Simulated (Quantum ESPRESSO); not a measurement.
**Run report: FeO, projected density-of-states run (part 3 of 3)**

FeO (Fm-3m, 2 atoms in the cell); Kohn-Sham DFT of a periodic cell, PBE with D3(BJ), DFT+U, SSSP 1.3 efficiency PBE, spin-polarised (Quantum ESPRESSO 7.5); cutoff 870.76 eV, 4×4×4 k-mesh, Gaussian smearing of 0.136 eV, collinear spins. The structure derives from an entry of the Crystallography Open Database.

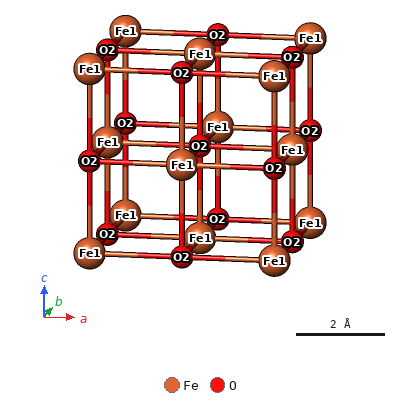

The structure (ball-and-stick view of the cell 4 times as large as that of the calculation, set on its symmetry axes, seen slightly off an axis; atoms are numbered from 1 in the order of the input). An atom can appear more than once, as a periodic image.

## What the program printed, continued
```
   -71.1934 -37.5815 -37.5673 -36.9100  -4.1587   8.2832   8.6980   9.3194
    12.4040  16.5461  17.2302  17.7728  18.3798  23.4109  24.4174  24.5263
    27.3387  35.0658  35.3002  43.2402  43.9484

          k =-0.3536 0.3536 0.0000 (  1171 PWs)   bands (ev):

   -71.1957 -37.5719 -37.5472 -36.9150  -4.4533   7.5632   8.9202  10.0404
    12.8431  16.9750  16.9772  17.6050  19.0841  21.0780  24.8632  25.4610
    29.5523  34.7093  36.2804  38.3777  41.7290

          k =-0.1768 0.5303-0.1768 (  1168 PWs)   bands (ev):

   -71.1940 -37.5834 -37.5627 -36.8995  -4.3103   7.6656   9.1945   9.9520
    12.2868  16.3880  17.2915  18.2009  18.4030  21.7072  24.0836  25.5832
    29.2823  32.6775  39.0481  41.1760  41.6144

          k =-0.7071 0.0000 0.3536 (  1176 PWs)   bands (ev):

   -71.1934 -37.5814 -37.5674 -36.9100  -4.1587   8.2833   8.6980   9.3194
    12.4041  16.5461  17.2300  17.7730  18.3795  23.4110  24.4174  24.5263
    27.3387  35.0658  35.3002  43.2403  43.9484

          k =-0.5303 0.1768 0.1768 (  1168 PWs)   bands (ev):

   -71.1952 -37.5686 -37.5531 -36.9255  -4.3018   7.2135   9.2329  10.0607
    12.5259  16.6581  17.3851  17.9493  18.3267  21.8484  24.0859  25.5778
    29.4361  32.4775  39.0189  40.9626  41.6481

          k = 0.3536-0.3536-0.3536 (  1170 PWs)   bands (ev):

   -71.1991 -37.5479 -37.5453 -36.9416  -4.3491   6.0867   9.9254   9.9259
    12.9949  17.3679  17.3682  19.0511  19.0560  19.2375  24.1520  28.1297
    28.1303  34.9485  38.4915  38.4922  38.5326

          k = 0.5303-0.1768-0.5303 (  1168 PWs)   bands (ev):

   -71.1952 -37.5667 -37.5550 -36.9255  -4.3018   7.2138   9.2342  10.0604
    12.5296  16.6523  17.3853  17.9526  18.3227  21.8489  24.0863  25.5784
    29.4359  32.4770  39.0190  40.9632  41.6484

          k = 0.0000-0.7071 0.0000 (  1162 PWs)   bands (ev):

   -71.1922 -37.5856 -37.5631 -36.9103  -4.2293   7.7206  10.1743  10.2240
    11.3519  16.0527  17.0234  17.7336  18.0941  21.1808  24.0153  26.5537
    30.2552  30.3446  41.3386  43.4428  44.2945

          k = 0.5303-0.5303-0.1768 (  1168 PWs)   bands (ev):

   -71.1952 -37.5668 -37.5549 -36.9255  -4.3018   7.2138   9.2341  10.0604
    12.5294  16.6526  17.3853  17.9524  18.3230  21.8488  24.0863  25.5784
    29.4359  32.4770  39.0190  40.9631  41.6484

          k = 0.7071-0.3536-0.3536 (  1171 PWs)   bands (ev):

   -71.1957 -37.5737 -37.5454 -36.9150  -4.4533   7.5619   8.9229  10.0410
    12.8424  16.9742  16.9767  17.6019  19.0876  21.0770  24.8639  25.4606
    29.5525  34.7093  36.2808  38.3782  41.7295

          k = 0.1768-0.8839 0.1768 (  1168 PWs)   bands (ev):

   -71.1940 -37.5855 -37.5606 -36.8996  -4.3103   7.6669   9.1938   9.9522
    12.2859  16.3884  17.2910  18.1975  18.4065  21.7070  24.0836  25.5833
    29.2819  32.6775  39.0487  41.1765  41.6146

          k = 0.3536-0.7071 0.0000 (  1176 PWs)   bands (ev):

   -71.1934 -37.5794 -37.5693 -36.9100  -4.1586   8.2853   8.6980   9.3188
    12.4053  16.5459  17.2274  17.7768  18.3753  23.4111  24.4179  24.5264
    27.3386  35.0659  35.2992  43.2412  43.9483

          k = 0.0000 0.0000-0.7071 (  1162 PWs)   bands (ev):

   -71.1922 -37.5858 -37.5629 -36.9103  -4.2293   7.7205  10.1743  10.2240
    11.3512  16.0534  17.0235  17.7333  18.0943  21.1808  24.0153  26.5536
    30.2552  30.3446  41.3385  43.4429  44.2949

          k = 0.1768 0.1768-0.8839 (  1168 PWs)   bands (ev):

   -71.1940 -37.5855 -37.5605 -36.8996  -4.3103   7.6669   9.1937   9.9522
    12.2857  16.3887  17.2910  18.1973  18.4068  21.7070  24.0835  25.5833
    29.2820  32.6775  39.0488  41.1765  41.6145

          k =-0.3536-0.3536-0.3536 (  1170 PWs)   bands (ev):

   -71.1935 -37.5995 -37.5458 -36.8887  -4.3657   6.7624   9.6058  10.0287
    12.6781  17.1526  17.2839  19.0681  19.1395  19.1643  24.2628  27.8724
    27.9675  35.1123  38.4661  38.7612  38.9277

     the Fermi energy is    14.0088 ev

!    total energy              =    -370.84173585 Ry
     total all-electron energy =     -2695.985164 Ry
     estimated scf accuracy    <          2.1E-10 Ry
     smearing contrib. (-TS)   =      -0.00000000 Ry
     internal energy E=F+TS    =    -370.84173585 Ry

     The total energy is F=E-TS. E is the sum of the following terms:
     one-electron contribution =    -132.42613296 Ry
     hartree contribution      =      79.72885506 Ry
     xc contribution           =     -42.49544648 Ry
     ewald contribution        =    -190.02755602 Ry
     DFT-D3 Dispersion         =      -0.02722207 Ry
     Hubbard energy            =       0.05412126 Ry
     one-center paw contrib.   =     -85.64835464 Ry

     total magnetization       =     4.00 Bohr mag/cell
     absolute magnetization    =     4.00 Bohr mag/cell

     convergence has been achieved in  63 iterations

     negative rho (up, down):  0.000E+00 1.042E-04

     Forces acting on atoms (cartesian axes, Ry/au):

     atom    1 type  1   force =     0.00000000   -0.00000006    0.00000003
     atom    2 type  2   force =    -0.00000000    0.00000006   -0.00000003

     Total force =     0.000000     Total SCF correction =     0.000000
     SCF correction compared to forces is large: reduce conv_thr to get better values

     Computing stress (Cartesian axis) and pressure

     negative rho (up, down):  0.000E+00 1.042E-04
          total   stress  (Ry/bohr**3)                   (kbar)     P=       95.10
   0.00064431   0.00016445   0.00016453           94.78       24.19       24.20
   0.00016445   0.00064774  -0.00016361           24.19       95.29      -24.07
   0.00016453  -0.00016361   0.00064747           24.20      -24.07       95.25

=------------------------------------------------------------------------------=
   JOB DONE.
=------------------------------------------------------------------------------=
```

## File pp_density.out
```
This program is part of the open-source Quantum ESPRESSO suite
     for quantum simulation of materials; please cite
         "P. Giannozzi et al., J. Phys.:Condens. Matter 21 395502 (2009);
         "P. Giannozzi et al., J. Phys.:Condens. Matter 29 465901 (2017);
         "P. Giannozzi et al., J. Chem. Phys. 152 154105 (2020);
          URL
     in publications or presentations arising from this work. More details at

     ./tmp/pwscf.save/
     file Fe.pbe-spn-kjpaw_psl.0.2.1.UPF: wavefunction(s)  3D renormalized
     file O.pbe-n-kjpaw_psl.0.1.UPF: wavefunction(s)  2P renormalized

     IMPORTANT: XC functional enforced from input :
     Exchange-correlation= PBE
                           (   1   4   3   4   0   0   0)
     Any further DFT definition will be discarded
     Please, verify this is what you really want

     G-vector sticks info
     --------------------
     sticks:   dense  smooth     PW     G-vecs:    dense   smooth      PW
     Sum        1789     583    187                49805     9377    1687

     Using Slab Decomposition

     Check: negative core charge=   -0.000017

     negative rho (up, down):  0.000E+00 1.042E-04

     Calling punch_plot, plot_num =   0
     Writing data to file  density.dat
     Reading data from file  density.dat

     Writing data to be plotted to file density.cube
     Plot Type: 3D                     Output format: Gaussian cube

=------------------------------------------------------------------------------=
   JOB DONE.
=------------------------------------------------------------------------------=
```

## File pp_spin.out
```
This program is part of the open-source Quantum ESPRESSO suite
     for quantum simulation of materials; please cite
         "P. Giannozzi et al., J. Phys.:Condens. Matter 21 395502 (2009);
         "P. Giannozzi et al., J. Phys.:Condens. Matter 29 465901 (2017);
         "P. Giannozzi et al., J. Chem. Phys. 152 154105 (2020);
          URL
     in publications or presentations arising from this work. More details at

     ./tmp/pwscf.save/
     file Fe.pbe-spn-kjpaw_psl.0.2.1.UPF: wavefunction(s)  3D renormalized
     file O.pbe-n-kjpaw_psl.0.1.UPF: wavefunction(s)  2P renormalized

     IMPORTANT: XC functional enforced from input :
     Exchange-correlation= PBE
                           (   1   4   3   4   0   0   0)
     Any further DFT definition will be discarded
     Please, verify this is what you really want

     G-vector sticks info
     --------------------
     sticks:   dense  smooth     PW     G-vecs:    dense   smooth      PW
     Sum        1789     583    187                49805     9377    1687

     Using Slab Decomposition

     Check: negative core charge=   -0.000017

     negative rho (up, down):  0.000E+00 1.042E-04

     Calling punch_plot, plot_num =   6
     Writing data to file  spin.dat
     Reading data from file  spin.dat

     Writing data to be plotted to file spin.cube
     Plot Type: 3D                     Output format: Gaussian cube

=------------------------------------------------------------------------------=
   JOB DONE.
=------------------------------------------------------------------------------=
```

## File projwfc.out
```
This program is part of the open-source Quantum ESPRESSO suite
     for quantum simulation of materials; please cite
         "P. Giannozzi et al., J. Phys.:Condens. Matter 21 395502 (2009);
         "P. Giannozzi et al., J. Phys.:Condens. Matter 29 465901 (2017);
         "P. Giannozzi et al., J. Chem. Phys. 152 154105 (2020);
          URL
     in publications or presentations arising from this work. More details at

     ./tmp/pwscf.save/
     file Fe.pbe-spn-kjpaw_psl.0.2.1.UPF: wavefunction(s)  3D renormalized
     file O.pbe-n-kjpaw_psl.0.1.UPF: wavefunction(s)  2P renormalized

     IMPORTANT: XC functional enforced from input :
     Exchange-correlation= PBE
                           (   1   4   3   4   0   0   0)
     Any further DFT definition will be discarded
     Please, verify this is what you really want

     G-vector sticks info
     --------------------
     sticks:   dense  smooth     PW     G-vecs:    dense   smooth      PW
     Sum        1789     583    187                49805     9377    1687

     Using Slab Decomposition

     Check: negative core charge=   -0.000017

     negative rho (up, down):  0.000E+00 1.042E-04

     Optimized tetrahedron method (read from file)
     [opt_tetra]  Optimized tetrahedron method is used.

     Calling projwave ....

  Problem Sizes
  natomwfc =           17
  nbnd     =           21
  nkstot   =          224
  npwx     =         1211
  nkb      =           26

     Atomic states used for projection
     (read from pseudopotential files):

     state #   1: atom   1 (Fe ), wfc  1 (l=0 m= 1)
     state #   2: atom   1 (Fe ), wfc  2 (l=0 m= 1)
     state #   3: atom   1 (Fe ), wfc  3 (l=1 m= 1)
     state #   4: atom   1 (Fe ), wfc  3 (l=1 m= 2)
     state #   5: atom   1 (Fe ), wfc  3 (l=1 m= 3)
     state #   6: atom   1 (Fe ), wfc  4 (l=1 m= 1)
     state #   7: atom   1 (Fe ), wfc  4 (l=1 m= 2)
     state #   8: atom   1 (Fe ), wfc  4 (l=1 m= 3)
     state #   9: atom   1 (Fe ), wfc  5 (l=2 m= 1)
     state #  10: atom   1 (Fe ), wfc  5 (l=2 m= 2)
     state #  11: atom   1 (Fe ), wfc  5 (l=2 m= 3)
     state #  12: atom   1 (Fe ), wfc  5 (l=2 m= 4)
     state #  13: atom   1 (Fe ), wfc  5 (l=2 m= 5)
     state #  14: atom   2 (O  ), wfc  1 (l=0 m= 1)
     state #  15: atom   2 (O  ), wfc  2 (l=1 m= 1)
     state #  16: atom   2 (O  ), wfc  2 (l=1 m= 2)
     state #  17: atom   2 (O  ), wfc  2 (l=1 m= 3)

[... projections at each k point ...]
Lowdin Charges:

     Atom #   1: total charge =  15.3907, s =  2.2825, p =  6.8876, d =  6.2207,
                 spin up      =   9.5902, s =  1.1562,
                 spin up      =   9.5902, p =  3.4541, pz=  1.1514, px=  1.1514, py=  1.1514,
                 spin up      =   9.5902, d =  4.9800, dz2=  0.9952, dxz=  0.9965, dyz=  0.9965, dx2-y2=  0.9952, dxy=  0.9965,
                 spin down    =   5.8005, s =  1.1263,
                 spin down    =   5.8005, p =  3.4335, pz=  1.1445, px=  1.1445, py=  1.1445,
                 spin down    =   5.8005, d =  1.2407, dz2=  0.0981, dxz=  0.3469, dyz=  0.3503, dx2-y2=  0.0982, dxy=  0.3471,
                 polarization =   3.7897, s =  0.0299, p =  0.0205, d =  3.7393,
     Atom #   2: total charge =   6.5759, s =  1.6392, p =  4.9368, d =  0.0000,
                 spin up      =   3.3930, s =  0.8393,
                 spin up      =   3.3930, p =  2.5537, pz=  0.8512, px=  0.8512, py=  0.8512,
                 spin up      =   3.3930, d =  0.0000, dz2=  0.0000, dxz=  0.0000, dyz=  0.0000, dx2-y2=  0.0000, dxy=  0.0000,
                 spin down    =   3.1830, s =  0.7999,
                 spin down    =   3.1830, p =  2.3831, pz=  0.7944, px=  0.7943, py=  0.7944,
                 spin down    =   3.1830, d =  0.0000, dz2=  0.0000, dxz=  0.0000, dyz=  0.0000, dx2-y2=  0.0000, dxy=  0.0000,
                 polarization =   0.2100, s =  0.0395, p =  0.1706, d =  0.0000,
     Spilling Parameter:   0.0015

=------------------------------------------------------------------------------=
   JOB DONE.
=------------------------------------------------------------------------------=
```

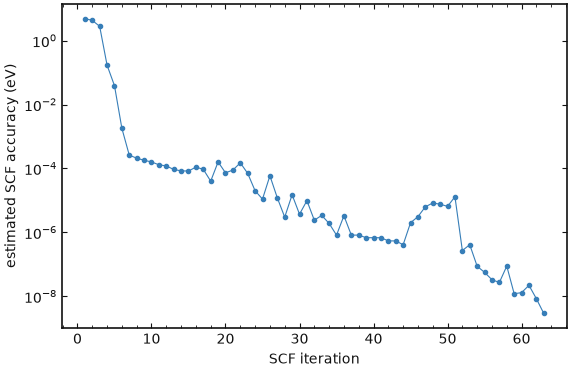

Convergence of the self-consistent field: estimated SCF accuracy against the iteration. The field takes 63 iterations in all.

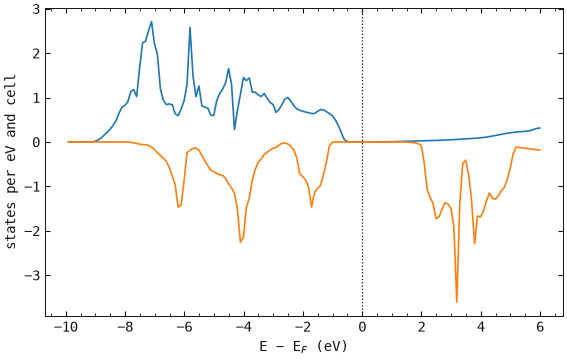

Density of states from the levels on the mesh of the run, whose fine structure reflects that mesh, with energies from the Fermi level of the run (spin down drawn downwards). At the top of the window the curve may fall because the computed bands end.

This output came from the following input.

## Input file
```
&CONTROL
  calculation = 'scf'
  prefix = 'pwscf'
  outdir = './tmp'
  pseudo_dir = './pseudo'
  tprnfor = .true.
  tstress = .true.
  disk_io = 'low'
/
&SYSTEM
  ibrav = 0
  nat = 2
  ntyp = 2
  ecutwfc = 64
  ecutrho = 782
  nbnd = 21
  occupations = 'smearing'
  smearing = 'gaussian'
  degauss = 0.00999582
  nspin = 2
  starting_magnetization(1) = 0.1875
  starting_magnetization(2) = 0
  vdw_corr = 'grimme-d3'
  dftd3_version = 4
  starting_ns_eigenvalue(1,1,1) = 0.424
  starting_ns_eigenvalue(2,1,1) = 0.335
  starting_ns_eigenvalue(3,1,1) = 0.742
  starting_ns_eigenvalue(4,1,1) = 0.75
  starting_ns_eigenvalue(5,1,1) = 0.641
  starting_ns_eigenvalue(1,2,1) = 0.21
  starting_ns_eigenvalue(2,2,1) = 0.267
  starting_ns_eigenvalue(3,2,1) = 0.09
  starting_ns_eigenvalue(4,2,1) = 0.068
  starting_ns_eigenvalue(5,2,1) = 0.71
  nosym = .true.
/
&ELECTRONS
  conv_thr = 4d-10
  electron_maxstep = 120
  mixing_beta = 0.3
/
ATOMIC_SPECIES
Fe    55.8450 Fe.pbe-spn-kjpaw_psl.0.2.1.UPF
O     15.9990 O.pbe-n-kjpaw_psl.0.1.UPF
CELL_PARAMETERS bohr
   0.0000000000    4.0731156890    4.0731156890
   4.0731156890    0.0000000000    4.0731156890
   4.0731156890    4.0731156890    0.0000000000
ATOMIC_POSITIONS bohr
Fe     0.0000000000    0.0000000000    0.0000000000
O      4.0731156890    4.0731156890    4.0731156890
K_POINTS automatic
4 4 4 0 0 0
HUBBARD {ortho-atomic}
U Fe-3d 5.0
```

## File pp_density.in
```
&INPUTPP
  prefix = 'pwscf'
  outdir = './tmp'
  filplot = 'density.dat'
  plot_num = 0
/
&PLOT
  nfile = 1
  filepp(1) = 'density.dat'
  iflag = 3
  output_format = 6
  fileout = 'density.cube'
/
```

## File pp_potential.in
```
&INPUTPP
  prefix = 'pwscf'
  outdir = './tmp'
  filplot = 'potential.dat'
  plot_num = 11
/
&PLOT
  nfile = 1
  filepp(1) = 'potential.dat'
  iflag = 3
  output_format = 6
  fileout = 'potential.cube'
/
```

## File pp_spin.in
```
&INPUTPP
  prefix = 'pwscf'
  outdir = './tmp'
  filplot = 'spin.dat'
  plot_num = 6
/
&PLOT
  nfile = 1
  filepp(1) = 'spin.dat'
  iflag = 3
  output_format = 6
  fileout = 'spin.cube'
/
```

## File nscf.in
```
&CONTROL
  calculation = 'nscf'
  prefix = 'pwscf'
  outdir = './tmp'
  pseudo_dir = './pseudo'
  disk_io = 'low'
/
&SYSTEM
  ibrav = 0
  nat = 2
  ntyp = 2
  ecutwfc = 64
  ecutrho = 782
  nbnd = 21
  occupations = 'tetrahedra_opt'
  nspin = 2
  starting_magnetization(1) = 0.1875
  starting_magnetization(2) = 0
  vdw_corr = 'grimme-d3'
  dftd3_version = 4
  starting_ns_eigenvalue(1,1,1) = 0.424
  starting_ns_eigenvalue(2,1,1) = 0.335
  starting_ns_eigenvalue(3,1,1) = 0.742
  starting_ns_eigenvalue(4,1,1) = 0.75
  starting_ns_eigenvalue(5,1,1) = 0.641
  starting_ns_eigenvalue(1,2,1) = 0.21
  starting_ns_eigenvalue(2,2,1) = 0.267
  starting_ns_eigenvalue(3,2,1) = 0.09
  starting_ns_eigenvalue(4,2,1) = 0.068
  starting_ns_eigenvalue(5,2,1) = 0.71
  nosym = .true.
/
&ELECTRONS
  conv_thr = 1d-08
  electron_maxstep = 120
  mixing_beta = 0.3
/
ATOMIC_SPECIES
Fe    55.8450 Fe.pbe-spn-kjpaw_psl.0.2.1.UPF
O     15.9990 O.pbe-n-kjpaw_psl.0.1.UPF
CELL_PARAMETERS bohr
   0.0000000000    4.0731156890    4.0731156890
   4.0731156890    0.0000000000    4.0731156890
   4.0731156890    4.0731156890    0.0000000000
ATOMIC_POSITIONS bohr
Fe     0.0000000000    0.0000000000    0.0000000000
O      4.0731156890    4.0731156890    4.0731156890
K_POINTS automatic
6 6 6 0 0 0
HUBBARD {ortho-atomic}
U Fe-3d 5.0
```

## File projwfc.in
```
&PROJWFC
  prefix = 'pwscf'
  outdir = './tmp'
  filpdos = 'p'
  Emin = -1
  Emax = 24
  DeltaE = 0.05
/
```

Launched with:
```bash
OMP_NUM_THREADS=1 pw.x -in pw.in > pw.out
OMP_NUM_THREADS=1 pp.x -in pp_density.in > pp_density.out
OMP_NUM_THREADS=1 pp.x -in pp_potential.in > pp_potential.out
OMP_NUM_THREADS=1 pp.x -in pp_spin.in > pp_spin.out
OMP_NUM_THREADS=1 pw.x -in nscf.in > nscf.out
OMP_NUM_THREADS=1 projwfc.x -in projwfc.in > projwfc.out
```

## Key numbers

| quantity | value |
| --- | --- |
| outcome | converged |
| space group (tolerance 0.01 Å) | Fm-3m (225) |
| electrons treated | 22 |
| free energy | −5045.5589 eV |
| Fermi energy | 14.009 eV |
| gap on the k-point mesh | 1.11 eV |
| net moment of the cell | 4.00 μB |
| integrated absolute moment | 4.00 μB |
| pressure | 9.51 GPa |
| largest force (length of the vector) | under 0.001 eV/Å |
| hardware | 1 thread of Intel Xeon @ 2.80GHz (Skylake/Cascade Lake), 24 GiB of memory available, shared host |
| wall time | 4.2 min |
| peak memory | 0.28 GiB |

## Remarks

Notes on the run: SCF correction compared to forces is large; negative rho. Points of doubt noted for this run: coarse mesh. So coarse a mesh can miss the band edges, so the true gap of this method can be much smaller, or zero. The k-point mesh is coarse for a cell of this size, so the results may not be converged.
